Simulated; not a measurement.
# CdSO4: a relaxation, part 2 of 4

Aim: relax the cell and atoms of CdSO4.

DFT LDA, scalar-relativistic, plane waves, PAW. Earlier steps stand in the parts before.

**3. Rough relaxation on the coarse mesh**

The input, input.yaml:

```yaml
crystal:
  lattice:
    - [6.5578, 0.0, 0.0]
    - [0.0, 4.6982, 0.0]
    - [0.0, 0.0, 4.7191]
  atoms:
    - { symbol: Cd, position: [0.0, 0.14161, 0.25] }
    - { symbol: Cd, position: [0.5, 0.85839, 0.75] }
    - { symbol: S, position: [0.0, 0.6657, 0.7306] }
    - { symbol: S, position: [0.5, 0.3343, 0.2306] }
    - { symbol: O, position: [0.0, 0.36, 0.6703] }
    - { symbol: O, position: [0.5, 0.64, 0.1703] }
    - { symbol: O, position: [0.0, 0.7009, 0.0421] }
    - { symbol: O, position: [0.5, 0.2991, 0.5421] }
    - { symbol: O, position: [0.1798, 0.8052, 0.6013] }
    - { symbol: O, position: [0.8202, 0.8052, 0.6013] }
    - { symbol: O, position: [0.6798, 0.1948, 0.1013] }
    - { symbol: O, position: [0.3202, 0.1948, 0.1013] }
basis:
  ecutwfc: 420
kpoints:
  mp_grid: { grid: [4, 4, 4] }
hamiltonian:
  xc: lda
scf:
  occupations: { method: gaussian, width: 0.1 }
output:
  forces: true
  stress: true
  eigenvalues: true
relax:
  adjacent_minimum: "off"
  f_tol: 0.05
  max_steps: 80
  cell: { stress_tol: 0.5 }
```

Run with:

```console
> dft run input.yaml --threads 2 --pin off --max-ram 5120MiB --backend cpu --events-out ev --progress --plain --runs-dir out
```

The program printed:

```text
Warning: RAYON_NUM_THREADS=2 ignored (pool sized by the plan → 2); use --threads N
Engine: dft, aarch64-unknown-linux-gnu
Pseudopotentials: kind: paw
Pseudopotential: Cd, paw, valence charge 20, recommended cutoff 420 eV (normal), Cd.paw
Pseudopotential: S, paw, valence charge 6, recommended cutoff 420 eV (normal), S.paw
Pseudopotential: O, paw, valence charge 6, recommended cutoff 420 eV (normal), O.paw
Functional definition: SPW92
  exchange = slater_x
  correlation = pw_c
Crystal: 12 atoms, lattice volume = 145.395 Å³
Basis set: ecut = 420 eV, 2849 PW (Γ)
Bands: 62, of which v1, the nominal top of the filled ones, is band 50 counted from 1 (49 counted from 0)
Symmetry: 4 space group operations
Space group: Pmn21 (ITA 31), of the structure as read, at distance tolerance 5.3e-5 Å
k-points: 27 of 64 (time reversal used)
Non-local potential: Cd, projectors of the file, l = 0: 3, l = 1: 2, l = 2: 2, l = 3: 1
Non-local potential: S, projectors of the file, l = 0: 2, l = 1: 2, l = 2: 2
Non-local potential: O, projectors of the file, l = 0: 2, l = 1: 2, l = 2: 1
PAW form: soft (Blöchl's): semilocal exchange-correlation on the pseudo side does not see the compensation charge
PAW frozen core: Cd, regenerated for the run's functional, and the local potential with it (the file was generated under x = pbe(κ = 0.804, μ = 0.2195149727645171), c = pbe(β = 0.06672455060314922))
PAW frozen core: S, regenerated for the run's functional, and the local potential with it (the file was generated under x = pbe(κ = 0.804, μ = 0.2195149727645171), c = pbe(β = 0.06672455060314922))
PAW frozen core: O, regenerated for the run's functional, and the local potential with it (the file was generated under x = pbe(κ = 0.804, μ = 0.2195149727645171), c = pbe(β = 0.06672455060314922))
PAW one-centre angular grid: Cd, 590 points (default); XC on 64 Gauss nodes
PAW one-centre angular grid: S, 110 points (default); XC on 64 Gauss nodes
PAW one-centre angular grid: O, 110 points (default); XC on 64 Gauss nodes
Initial density: superposition of atomic densities (neutral atoms: chi_scale 0, normalization atom), corrected by the library's trained network
Initial wavefunctions: pseudopotential atomic-orbital guess
Functional: x = slater, c = lda
SCF iter   1: F=—  HF=-22413.623805 eV  |F-HF|=—  |Δ(HF+E_count)|=         —  Δρ=1.60e-2  dr2=3.09e-1  ethr=1.77e-3  ⟨swp⟩=6.0  Hψ=7469  notcnv=0  defer=9
preconditioner: auto → Resta (q_TF=auto, 2.563 Å⁻¹)  ε∞=4.3  [insulator: Δε(μ)=3.000 eV  Ē_g=15.565 eV  σ=0.100 eV  W_gap=1.00  n_scr=36 (ndim 8)  ℏωp=28.2 eV  f_vac=0.079  D(μ)=0.00/eV (n_scr^D=0)  ε∞_Penn≈4.3]
SCF iter   2: F=—  HF=-22413.527498 eV  |F-HF|=—  |Δ(HF+E_count)|=   9.63e-2  Δρ=4.22e-3  dr2=2.01e-2  ethr=3.09e-4  ⟨swp⟩=2.9  Hψ=3176  notcnv=0  defer=180
SCF iter   3: F=—  HF=-22413.521641 eV  |F-HF|=—  |Δ(HF+E_count)|=   5.86e-3  Δρ=1.95e-3  dr2=4.65e-3  ethr=2.01e-5  ⟨swp⟩=2.1  Hψ=2294  notcnv=0  defer=180
SCF iter   4: F=—  HF=-22413.520288 eV  |F-HF|=—  |Δ(HF+E_count)|=   1.35e-3  Δρ=4.13e-4  dr2=1.56e-4  ethr=4.65e-6  ⟨swp⟩=2.1  Hψ=1912  notcnv=0  defer=180
SCF iter   5: F=—  HF=-22413.520292 eV  |F-HF|=—  |Δ(HF+E_count)|=   4.35e-6  Δρ=1.51e-4  dr2=2.05e-5  ethr=1.56e-7  ⟨swp⟩=2.1  Hψ=2701  notcnv=0  defer=180
SCF iter   6: F=—  HF=-22413.520287 eV  |F-HF|=—  |Δ(HF+E_count)|=   5.61e-6  Δρ=7.41e-5  dr2=5.79e-6  ethr=2.05e-8  ⟨swp⟩=2.0  Hψ=2503  notcnv=0  defer=180
SCF iter   7: F=—  HF=-22413.520286 eV  |F-HF|=—  |Δ(HF+E_count)|=   7.26e-7  Δρ=1.64e-5  dr2=3.44e-7  ethr=5.79e-9  ⟨swp⟩=2.0  Hψ=2503  notcnv=0  defer=180
SCF iter   8: F=-22413.520286 eV  HF=-22413.520286 eV  |F-HF|=3.99e-9  |Δ(HF+E_count)|=   5.11e-8  Δρ=3.71e-6  dr2=2.59e-8  ethr=1.00e-10  ⟨swp⟩=10.0  Hψ=7122  notcnv=0
SCF 1 converged in 8 iterations: F = -22413.520286 eV  dr2 = 2.59e-8
relax step   1: F+E_penalty+E_count = -22413.52028590 eV  Δ(F+E_penalty+E_count) = +0.000e0 eV  max|allowed force component| = 6.303e-1 eV/Å  Δτ_max = 0.0000 Å  P = -2.299 GPa  Ω = 145.395 Å³  (8 SCF iters, dr2 threshold 1.00e-7 eV, accepted)
Crystal: 12 atoms, lattice volume = 138.173 Å³
Basis set: ecut = 420 eV, 2717 PW (Γ)
Initial density: handed on by an earlier stage of this run
Initial wavefunctions: those handed on with the density
iter 1 solved again at ethr=9.43e-5 eV; its pass at ethr=3.10e-3 eV (dr2=9.43e-2 eV) is discarded
SCF iter   1: F=—  HF=-22413.670691 eV  |F-HF|=—  |Δ(HF+E_count)|=         —  Δρ=8.50e-3  dr2=9.13e-2  ethr=9.43e-5  ⟨swp⟩=2.0  Hψ=7054  notcnv=0
preconditioner: auto → Resta (q_TF=auto, 2.585 Å⁻¹)  ε∞=4.3  [insulator: Δε(μ)=3.474 eV  Ē_g=15.897 eV  σ=0.100 eV  W_gap=1.00  n_scr=36 (ndim 8)  ℏωp=29.0 eV  f_vac=0.044  D(μ)=0.00/eV (n_scr^D=0)  ε∞_Penn≈4.3]
SCF iter   2: F=—  HF=-22413.645864 eV  |F-HF|=—  |Δ(HF+E_count)|=   2.48e-2  Δρ=4.15e-3  dr2=1.73e-2  ethr=9.13e-5  ⟨swp⟩=2.8  Hψ=2600  notcnv=0
SCF iter   3: F=—  HF=-22413.640194 eV  |F-HF|=—  |Δ(HF+E_count)|=   5.67e-3  Δρ=1.17e-3  dr2=2.03e-3  ethr=1.73e-5  ⟨swp⟩=2.6  Hψ=2573  notcnv=0
SCF iter   4: F=—  HF=-22413.639549 eV  |F-HF|=—  |Δ(HF+E_count)|=   6.45e-4  Δρ=4.16e-4  dr2=2.32e-4  ethr=2.03e-6  ⟨swp⟩=2.6  Hψ=2922  notcnv=0  defer=2
SCF iter   5: F=—  HF=-22413.639503 eV  |F-HF|=—  |Δ(HF+E_count)|=   4.55e-5  Δρ=1.89e-4  dr2=3.78e-5  ethr=2.32e-7  ⟨swp⟩=2.0  Hψ=2601  notcnv=0  defer=2
SCF iter   6: F=—  HF=-22413.639498 eV  |F-HF|=—  |Δ(HF+E_count)|=   5.01e-6  Δρ=6.66e-5  dr2=4.56e-6  ethr=3.78e-8  ⟨swp⟩=2.0  Hψ=2466  notcnv=0  defer=2
SCF iter   7: F=-22413.639498 eV  HF=-22413.639498 eV  |F-HF|=3.37e-7  |Δ(HF+E_count)|=   6.73e-8  Δρ=2.72e-5  dr2=7.40e-7  ethr=1.20e-9  ⟨swp⟩=9.4  Hψ=7575  notcnv=0
SCF 2 converged in 7 iterations: F = -22413.639498 eV  dr2 = 7.40e-7
relax step   2: F+E_penalty+E_count = -22413.63949815 eV  Δ(F+E_penalty+E_count) = -1.192e-1 eV  max|allowed force component| = 2.463e-1 eV/Å  Δτ_max = 0.0475 Å  P = +1.662 GPa  Ω = 138.173 Å³  energy of the carried Pulay correction = +4.198e-2 eV  (7 SCF iters, dr2 threshold 1.20e-6 eV, accepted)
Crystal: 12 atoms, lattice volume = 139.693 Å³
Basis set: ecut = 420 eV, 2733 PW (Γ)
iter 1 solved again at ethr=3.87e-6 eV; its pass at ethr=3.10e-3 eV (dr2=3.87e-3 eV) is discarded
SCF iter   1: F=—  HF=-22413.640424 eV  |F-HF|=—  |Δ(HF+E_count)|=         —  Δρ=1.77e-3  dr2=3.92e-3  ethr=3.87e-6  ⟨swp⟩=1.1  Hψ=6766  notcnv=0
preconditioner: auto → Resta (q_TF=auto, 2.580 Å⁻¹)  ε∞=4.3  [insulator: Δε(μ)=3.486 eV  Ē_g=15.756 eV  σ=0.100 eV  W_gap=1.00  n_scr=36 (ndim 8)  ℏωp=28.8 eV  f_vac=0.055  D(μ)=0.00/eV (n_scr^D=0)  ε∞_Penn≈4.3]
SCF iter   2: F=—  HF=-22413.639305 eV  |F-HF|=—  |Δ(HF+E_count)|=   1.12e-3  Δρ=8.18e-4  dr2=7.28e-4  ethr=3.87e-6  ⟨swp⟩=2.3  Hψ=2489  notcnv=0
SCF iter   3: F=—  HF=-22413.639064 eV  |F-HF|=—  |Δ(HF+E_count)|=   2.41e-4  Δρ=2.91e-4  dr2=1.24e-4  ethr=7.28e-7  ⟨swp⟩=2.4  Hψ=2627  notcnv=0
SCF iter   4: F=—  HF=-22413.639022 eV  |F-HF|=—  |Δ(HF+E_count)|=   4.23e-5  Δρ=8.29e-5  dr2=1.05e-5  ethr=1.24e-7  ⟨swp⟩=2.3  Hψ=2673  notcnv=0
SCF iter   5: F=—  HF=-22413.639020 eV  |F-HF|=—  |Δ(HF+E_count)|=   2.17e-6  Δρ=3.91e-5  dr2=1.55e-6  ethr=1.05e-8  ⟨swp⟩=2.0  Hψ=2615  notcnv=0
SCF iter   6: F=-22413.639019 eV  HF=-22413.639019 eV  |F-HF|=1.07e-7  |Δ(HF+E_count)|=   1.22e-7  Δρ=1.45e-5  dr2=2.33e-7  ethr=1.20e-9  ⟨swp⟩=6.4  Hψ=6794  notcnv=0
SCF 3 converged in 6 iterations: F = -22413.639019 eV  dr2 = 2.33e-7
relax step   3: F+E_penalty+E_count = -22413.63901931 eV  Δ(F+E_penalty+E_count) = +4.788e-4 eV  max|allowed force component| = 1.876e-1 eV/Å  Δτ_max = 0.0071 Å  P = +0.388 GPa  Ω = 139.693 Å³  energy of the carried Pulay correction = +3.297e-2 eV  (6 SCF iters, dr2 threshold 1.20e-6 eV, accepted)
[... 8 lines left out ...]
relax step   4: F+E_penalty+E_count = -22413.64039469 eV  Δ(F+E_penalty+E_count) = -1.375e-3 eV  max|allowed force component| = 9.832e-2 eV/Å  Δτ_max = 0.0046 Å  P = +0.025 GPa  Ω = 139.787 Å³  energy of the carried Pulay correction = +3.241e-2 eV  (4 SCF iters, dr2 threshold 1.20e-6 eV, accepted)
[... 11 lines left out ...]
relax step   5: F+E_penalty+E_count = -22413.64166899 eV  Δ(F+E_penalty+E_count) = -1.274e-3 eV  max|allowed force component| = 7.527e-2 eV/Å  Δτ_max = 0.0072 Å  P = +0.042 GPa  Ω = 139.705 Å³  energy of the carried Pulay correction = +3.290e-2 eV  (6 SCF iters, dr2 threshold 6.04e-7 eV, accepted)
[... 9 lines left out ...]
relax step   6: F+E_penalty+E_count = -22413.64154102 eV  Δ(F+E_penalty+E_count) = +1.280e-4 eV  max|allowed force component| = 1.140e-2 eV/Å  Δτ_max = 0.0087 Å  P = +0.031 GPa  Ω = 139.771 Å³  energy of the carried Pulay correction = +3.251e-2 eV  (5 SCF iters, dr2 threshold 3.54e-7 eV, accepted)
Initial wavefunctions: pseudopotential atomic-orbital guess (no wavefunctions were taken with the density)
iter 1 solved again at ethr=3.00e-7 eV; its pass at ethr=3.10e-3 eV (dr2=3.00e-4 eV) is discarded
SCF iter   1: F=—  HF=-22413.613311 eV  |F-HF|=—  |Δ(HF+E_count)|=         —  Δρ=4.05e-4  dr2=3.34e-5  ethr=3.00e-7  ⟨swp⟩=3.0  Hψ=11911  notcnv=0
preconditioner: auto → Resta (q_TF=auto, 2.580 Å⁻¹)  ε∞=4.3  [insulator: Δε(μ)=3.479 eV  Ē_g=15.738 eV  σ=0.100 eV  W_gap=1.00  n_scr=36 (ndim 8)  ℏωp=28.8 eV  f_vac=0.052  D(μ)=0.00/eV (n_scr^D=0)  ε∞_Penn≈4.3]
SCF iter   2: F=—  HF=-22413.613318 eV  |F-HF|=—  |Δ(HF+E_count)|=   7.15e-6  Δρ=1.90e-4  dr2=7.71e-6  ethr=3.34e-8  ⟨swp⟩=2.0  Hψ=2706  notcnv=0
SCF iter   3: F=—  HF=-22413.613319 eV  |F-HF|=—  |Δ(HF+E_count)|=   5.30e-7  Δρ=5.67e-5  dr2=6.33e-7  ethr=7.71e-9  ⟨swp⟩=1.2  Hψ=1878  notcnv=0
SCF iter   4: F=-22413.613319 eV  HF=-22413.613319 eV  |F-HF|=3.30e-9  |Δ(HF+E_count)|=   6.69e-8  Δρ=3.21e-6  dr2=7.31e-9  ethr=1.20e-11  ⟨swp⟩=4.5  Hψ=7560  notcnv=0
SCF 7 converged in 4 iterations: F = -22413.613319 eV  dr2 = 7.31e-9
relax step   7: F+E_penalty+E_count = -22413.61331875 eV  Δ(F+E_penalty+E_count) = +2.822e-2 eV  max|allowed force component| = 1.014e-2 eV/Å  Δτ_max = 0.0000 Å  P = -0.290 GPa  Ω = 139.771 Å³  stress off target by 3.38e-1 GPa  SCF on the basis re-selected at this cell (its energy is not comparable with the rows above)  (4 SCF iters)
basis re-selected at this cell: Δ(F+E_penalty+E_count) = +2.822e-2 eV, ΔP = -0.321 GPa vs the last step (what re-selecting the basis moved, of the pressure what is left beyond the Pulay correction that the steps carried, after the strain that the cell walked since its last selection, with what the two solves' SCF thresholds leave and, on support functions, any second-order correction that the steps lacked; it is no measure of the basis error at this ecutwfc). This SCF's stress stands 3.38e-1 GPa from its target on what of the cell is left free (relax.cell.stress_tol is 5.00e-1 GPa) and its largest allowed force component is 1.01e-2 eV/Å (relax.f_tol is 5.00e-2 eV/Å): within both
SCF converged after 4 iterations
Free energy (F): -22413.613319 eV
Harris-Foulkes:  -22413.613319 eV  (|F-HF|=3.30e-9)
Internal energy: -22413.613319 eV  (E = F + TS)
E sigma→0 (E₀):  -22413.613319 eV
Fermi energy:    8.380023 eV
--- Per-component energies (eV) ---
  E_band       = -1066.218380
  E_kinetic    = 2656.015848
  E_local      = -10116.239068  (includes V_loc(G=0)·N_el)
  E_nonlocal   = 543.562661
  E_hartree    = 4309.594277
  E_xc         = -1123.165617
  E_vxc        = -1364.338921  (∫ρ·V_xc dr)
  E_paw        = -10220.825664  (= ΣΔE_a)
  E_vpaw       = -1404.422989  (= ΣTr[D̂ρ^β])
  E_aug_tail   = 0.020056  (compensation charges beyond the density's cutoff)
  E_ewald      = -8465.190716
  E_core_change = 2.614905  (= ΣΔE_core)
  E_smearing   = -0.000000  (= −TS)
  E_closure    = 0.000000  (closes the sum)
  Σ components = -22413.613319   (vs F -22413.613319, Δ=0.00e0)
--- Forces (eV/Å), atoms counted from 1 ---
  atom   1  Cd     0.00000000    -0.00150446    -0.00679660
  atom   2  Cd     0.00000000     0.00150446    -0.00679660
  atom   3  S     -0.00000000    -0.00150385    -0.01013470
  atom   4  S      0.00000000     0.00150385    -0.01013470
  atom   5  O     -0.00000000    -0.00931021     0.00901928
  atom   6  O      0.00000000     0.00931021     0.00901928
  atom   7  O      0.00000000    -0.00112691    -0.00946090
  atom   8  O      0.00000000     0.00112691    -0.00946090
  atom   9  O      0.00727408     0.00481344     0.00868967
  atom  10  O     -0.00727408     0.00481344     0.00868967
  atom  11  O      0.00727408    -0.00481344     0.00868967
  atom  12  O     -0.00727408    -0.00481344     0.00868967
  max |Σ_I F_I| component: 1.28e-5 eV/Å
--- Stress (GPa, compression-positive) ---
       -0.238413      -0.000000      -0.000000
       -0.000000      -0.293812       0.000000
       -0.000000       0.000000      -0.337720
  P = ⅓ Tr σ = -0.2900 GPa (-2.900 kbar)
--- Band table (eV; the first three rows and the last of 27) ---
  k-point 0: bands = ["-92.8391", "-92.8391", "-54.0548", "-54.0547", "-54.0075", "-54.0075", "-53.9877", "-53.9873", "-16.4407", "-16.2747", "-12.0994", "-11.9972", "-11.9218", "-11.8860", "-11.8179", "-11.7502", "-2.9332", "-2.3230", "-1.1950", "-0.7909", "-0.6629", "-0.5512", "-0.4303", "0.1112", "0.2577", "0.3657", "0.5730", "0.8894", "1.4582", "1.5129", "1.8357", "1.9197", "2.0117", "2.6329", "3.1245", "3.7928", "3.8944", "3.9226", "4.2881", "4.3243", "4.3356", "4.6723", "4.6732", "4.7400", "5.3501", "5.6015", "5.8762", "5.8914", "6.1994", "6.3317", "10.1189", "11.4920", "14.4302", "14.5997", "15.4945", "15.5691", "16.0423", "16.2045", "16.2071", "16.3731", "16.8383", "17.5516"]
  k-point 1: bands = ["-92.8391", "-92.8391", "-54.0548", "-54.0548", "-54.0075", "-54.0075", "-53.9876", "-53.9874", "-16.3888", "-16.2690", "-12.1480", "-12.0673", "-11.9022", "-11.8941", "-11.8593", "-11.7727", "-2.7693", "-2.2701", "-0.9971", "-0.7340", "-0.4166", "-0.2978", "-0.2086", "-0.0478", "0.4108", "0.5201", "0.6647", "0.8886", "1.3078", "1.4811", "1.5419", "1.7380", "1.8678", "2.2532", "3.1224", "3.1468", "3.4194", "3.6213", "4.0673", "4.1023", "4.4405", "4.6884", "4.8108", "5.0490", "5.5579", "5.8303", "6.0073", "6.1019", "6.1826", "6.3289", "10.8924", "11.7097", "14.5121", "14.6282", "15.2219", "15.5169", "15.8619", "16.0325", "16.3416", "16.5145", "17.1877", "17.5024"]
  k-point 2: bands = ["-92.8391", "-92.8391", "-54.0548", "-54.0548", "-54.0075", "-54.0075", "-53.9875", "-53.9875", "-16.2994", "-16.2994", "-12.1792", "-12.1792", "-11.8966", "-11.8966", "-11.8308", "-11.8308", "-2.4312", "-2.4312", "-0.6912", "-0.6912", "-0.2975", "-0.2975", "0.2812", "0.2812", "0.6761", "0.6761", "0.8152", "0.8152", "1.0070", "1.0070", "1.6512", "1.6512", "1.7123", "1.7123", "2.7035", "2.7035", "3.2788", "3.2788", "3.8156", "3.8156", "4.6762", "4.6762", "4.9766", "4.9766", "5.9043", "5.9043", "6.2366", "6.2366", "6.2694", "6.2694", "11.8984", "11.8984", "14.3524", "14.3524", "15.5416", "15.5416", "15.5828", "15.5828", "16.5842", "16.5842", "17.3980", "17.3980"]
  k-point 26: bands = ["-92.8391", "-92.8391", "-54.0548", "-54.0548", "-54.0075", "-54.0075", "-53.9875", "-53.9875", "-16.2438", "-16.2438", "-12.2447", "-12.2447", "-11.9552", "-11.9552", "-11.8519", "-11.8519", "-2.0924", "-2.0924", "-0.7048", "-0.7048", "-0.2536", "-0.2536", "0.3965", "0.3965", "0.5479", "0.5479", "0.8053", "0.8053", "1.2132", "1.2132", "1.5746", "1.5746", "1.6248", "1.6248", "2.7906", "2.7906", "3.2083", "3.2083", "3.5830", "3.5830", "4.2017", "4.2017", "4.8510", "4.8510", "5.9155", "5.9155", "6.1944", "6.1944", "6.5820", "6.5820", "12.7818", "12.7818", "14.5493", "14.5493", "15.1525", "15.1525", "15.6453", "15.6453", "16.4789", "16.4789", "16.7968", "16.7968"]
--- Relaxed structure (6 steps of the walk, 6 accepted, 1 SCFs on fresh bases) ---
  F+E_penalty+E_count = -22413.61331875 eV   max|allowed force component| = 1.014e-2 eV/Å   (the final SCF, on the basis selected at the relaxed cell)
  cell:  # Å, volume = 139.7711 Å³
    - [6.459099423145282, 0.0, 0.0]
    - [0.0, 4.6352270068943815, 0.0]
    - [0.0, 0.0, 4.6684668151785775]
  atoms:
    - { symbol: Cd, position: [2.204402233443135e-20, 0.13769325009197256, 0.2524485876821961] }
    - { symbol: Cd, position: [0.49999999999999994, 0.8623067499080274, 0.7524485876821961] }
    - { symbol: S, position: [2.204402233443135e-20, 0.6624150427251322, 0.7310926119943637] }
    - { symbol: S, position: [0.49999999999999994, 0.33758495727486765, 0.23109261199436373] }
    - { symbol: O, position: [2.204402233443135e-20, 0.3505426423567184, 0.6724399580950757] }
    - { symbol: O, position: [0.49999999999999994, 0.6494573576432817, 0.17243995809507565] }
    - { symbol: O, position: [2.204402233443135e-20, 0.6980983533398776, 0.04532038571128432] }
    - { symbol: O, position: [0.49999999999999994, 0.30190164666012254, 0.5453203857112845] }
    - { symbol: O, position: [0.18214808211363293, 0.8048685032578607, 0.59714922825854] }
    - { symbol: O, position: [0.8178519178863669, 0.8048685032578607, 0.59714922825854] }
    - { symbol: O, position: [0.682148082113633, 0.1951314967421393, 0.09714922825854011] }
    - { symbol: O, position: [0.31785191788636696, 0.1951314967421393, 0.09714922825854011] }
```

It took 69 s on 2 threads of Arm Neoverse V2, shared host; peak memory 0.5 GiB.

Relaxation path:

| step | E - E(step 1) (eV/cell) | largest force component (eV/Å) | pressure (GPa) | volume (Å³) |
| --- | --- | --- | --- | --- |
| 1 | 0.0000 | 0.6303 | -2.30 | 145.39 |
| 2 | -0.1192 | 0.2463 | 1.66 | 138.17 |
| 3 | -0.1187 | 0.1876 | 0.39 | 139.69 |
| 4 | -0.1201 | 0.0983 | 0.02 | 139.79 |
| 5 | -0.1214 | 0.0753 | 0.04 | 139.71 |
| 6 | -0.1213 | 0.0114 | 0.03 | 139.77 |
| 7 | -0.0930 | 0.0101 | -0.29 | 139.77 |

Step 1 is the start. Step 7 repeats the geometry before it on a plane-wave basis chosen anew for that cell, so its energy need not be comparable with the rows above.

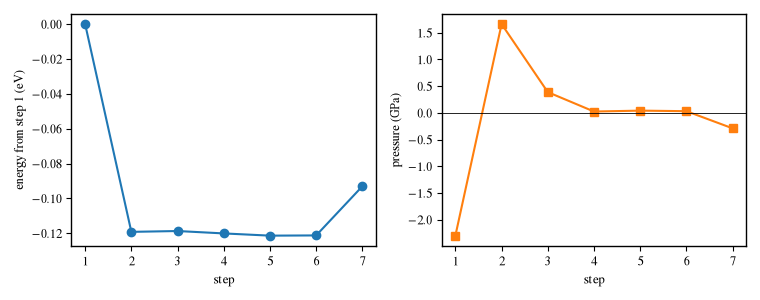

Energy and pressure along the relaxation.

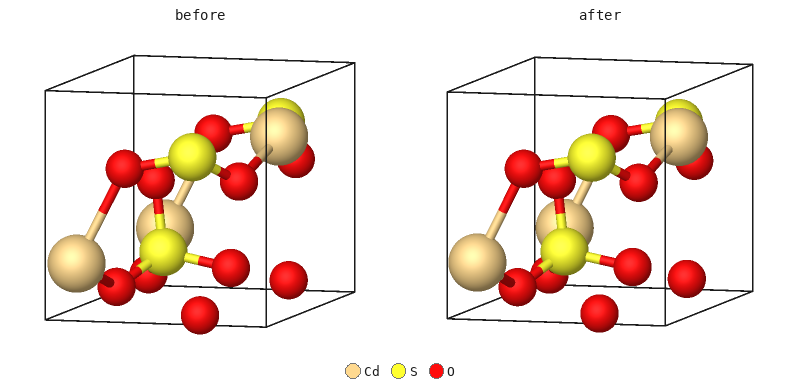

Before and after, at one scale.

|  | before | after | change |
| --- | --- | --- | --- |
| a (Å) | 6.558 | 6.459 | -1.5 % |
| b (Å) | 4.698 | 4.635 | -1.3 % |
| c (Å) | 4.719 | 4.668 | -1.1 % |
| volume (Å³/atom) | 12.12 | 11.65 | -3.9 % |
| shortest distance (Å) | 1.464 | 1.471 | +0.5 % |
| space group (0.01 Å) | Pmn2_1 | Pmn2_1 | same |

Forces and stress were held to the start's 4 operations: a distortion of lower symmetry was not tested.

(Part 2 of 4 ends here.)
